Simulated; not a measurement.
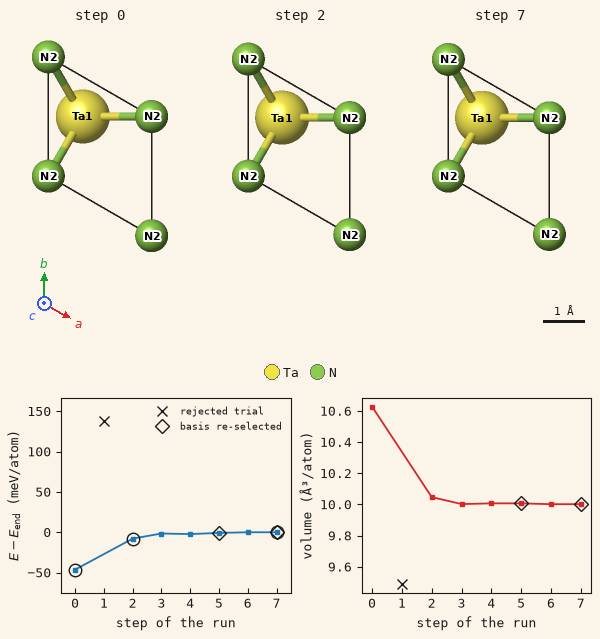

Frames of a relaxation of solid TaN (set up in P-6m2), marked on the history of the run. A ball-and-stick model of the cell of the calculation, seen along the c axis.

Case: relaxed at 25 GPa.

Theory: DFT PBEsol, scalar-relativistic, plane waves, PAW.

Input
```yaml
crystal:
  lattice:
    - [2.9242701623, 0.0, 0.0]
    - [-1.4621350812, 2.5324922481, 0.0]
    - [0.0, 0.0, 2.8701686363]
  atoms:
    - { symbol: Ta, position: [0.3333333333, 0.6666666667, 0.5] }
    - { symbol: "N", position: [0.0, 0.0, 0.0] }
basis:
  ecutwfc: 420
kpoints:
  mp_grid: { grid: [18, 18, 14] }
hamiltonian:
  xc: pbesol
scf:
  occupations: { method: fermi_dirac, width: 0.15 }
output:
  forces: true
  stress: true
  eigenvalues: true
  write_density: true
  write_potential: true
  elf: true
  volumetric_format: npy
relax:
  adjacent_minimum: "off"
  f_tol: 0.001
  max_steps: 60
  cell: { stress_tol: 0.02, p_target: 25.0 }
```

Launched with:
```bash
dft run input.yaml --threads 1 --pin off --max-ram 3072MiB --backend cpu --events-out ev --progress --plain --runs-dir out
```

**What happens along the run?**

After 4 accepted moves (7 points after the start) the energy has risen by 46.3 meV per atom. With the target pressure of 25 GPa, the enthalpy E + pV changes by −51.4 meV per atom. All forces vanish by symmetry, so only the cell relaxes. Pressure: 0.00 GPa at the start and 25.01 GPa at the end. The line search rejected the trial step at point 1 of the run, counted from 0. The SCF was repeated twice at an unchanged geometry on a basis and grid sized afresh for the cell, which shifted the energy by 1.4 meV per atom at most. The atoms keep their places relative to the cell (all moves are under 0.005 Å). The drawn cell changes as follows: a = b 2.924 → 2.862 Å (−2.1 %), c 2.870 → 2.820 Å (−1.7 %); the volume changes by −5.9 %. Among the contacts that change: Ta1–Ta1 2.924 → 2.862 Å, Ta1–Ta1 (another image) 2.870 → 2.820 Å, Ta1–N2 2.216 → 2.172 Å. The space group stays P-6m2 (No. 187). Cost: 3.6 min on 1 thread of Intel(R) Xeon(R) Processor @ 2.50GHz (Skylake/Cascade Lake), with other jobs on the host, peak memory 0.46 GiB. Energy changes below include the shifts from bases selected anew. From step 0 to 2: volume −5.5 %, energy +38.4 meV per atom. From step 2 to 7: volume −0.5 %, energy +7.9 meV per atom.

```tsv
step	E − E(0), meV/atom	pressure, GPa	volume, Å³/atom	note
0	0.00	0.00	10.628	
1	183.67	51.75	9.487	rejected
2	38.44	23.28	10.047	
3	44.78	25.18	10.002	
4	44.06	25.00	10.007	
5	45.51	24.76	10.007	same geometry, new basis
6	46.30	25.01	10.002	
7	46.32	25.01	10.002	same geometry, new basis
```
